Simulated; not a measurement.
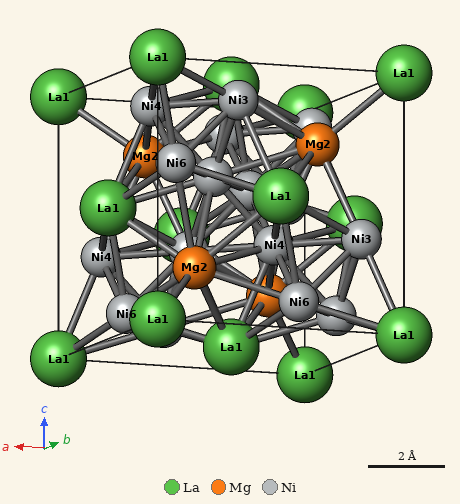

Reference structure: crystalline LaMgNi₄ (built on the LaMgNi4-type type). The picture is a ball-and-stick view of the conventional cell (4 times the calculation's cell), seen from a free direction. Lengths and directions refer to the drawn axes.

These are results of an electronic-structure code, DFT r2SCAN, scalar-relativistic, plane waves, PAW, not measurements. (plane-wave cutoff 500 eV; k-point mesh 8 × 8 × 8; occupations gaussian; smearing width 0.05 eV; collinear spin)

The variant: The cell is strained by +1.0 % along [1 0 1], −1.0 % along [1 0 −1], none along the third axis (volume 0.0 %), the atoms keeping their fractional coordinates. No relaxation follows.

Input
```yaml
crystal:
  lattice:
    - [0.0354020412, 3.5402041246, 3.5402041246]
    - [3.5402041246, 0.0354020412, 3.5402041246]
    - [3.5756061658, 3.5756061658, 0.0]
  atoms:
    - { symbol: La, position: [0.0, 0.0, 0.0] }
    - { symbol: Mg, position: [0.75, 0.75, 0.75] }
    - { symbol: Ni, position: [0.3769627082, 0.8691118753, 0.3769627082], spin: 0.26 }
    - { symbol: Ni, position: [0.3769627082, 0.3769627082, 0.3769627082], spin: 0.26 }
    - { symbol: Ni, position: [0.3769627082, 0.3769627082, 0.8691118753], spin: 0.26 }
    - { symbol: Ni, position: [0.8691118753, 0.3769627082, 0.3769627082], spin: 0.26 }
basis:
  ecutwfc: 500
  ecutrho_ratio: 4
kpoints:
  mp_grid: { grid: [8, 8, 8] }
hamiltonian:
  xc: r2scan
scf:
  occupations: { method: gaussian, width: 0.05 }
output:
  forces: true
  stress: true
  eigenvalues: true
  populations: true
magnetization:
  spin_polarized: true
```

Launched with:
```bash
dft run input.yaml --threads 4 --pin off --max-ram 7168MiB --backend cpu --events-out ev --progress --plain --runs-dir out
```

> What is the effect?

The energy rises by 1.4 meV per atom. Pressure: 0.0 GPa before, 0.0 GPa after. The principal stresses (compression positive) are 1.5 GPa along [1 0 −1], −1.4 GPa along [1 0 1], none along the third axis. The largest force is 0.12 eV/Å, on Mg2, along −b. The absolute magnetisation stays at 1.19 μB per cell. Both are metals. Some distances before and after: Ni–Ni 2.543 → 2.517 to 2.568 Å, Ni–Ni 2.464 → 2.439 to 2.489 Å, La–Mg 3.066 → 3.046 to 3.086 Å, Mg–Ni 2.931 → 2.915 to 2.948 Å. The space group (tolerance 0.01 Å) goes from F-43m (No. 216) to Imm2 (No. 44).

Wall-clock times with 6 atoms in the input: r2SCAN relaxation, 44 s; r2SCAN single point, 74 s. They ran on 4 threads of Intel Xeon Platinum 8488C (Sapphire Rapids). The times give a sense of scale, and aren't a controlled comparison. The hosts were shared, so the times are rough. The program was a development build.
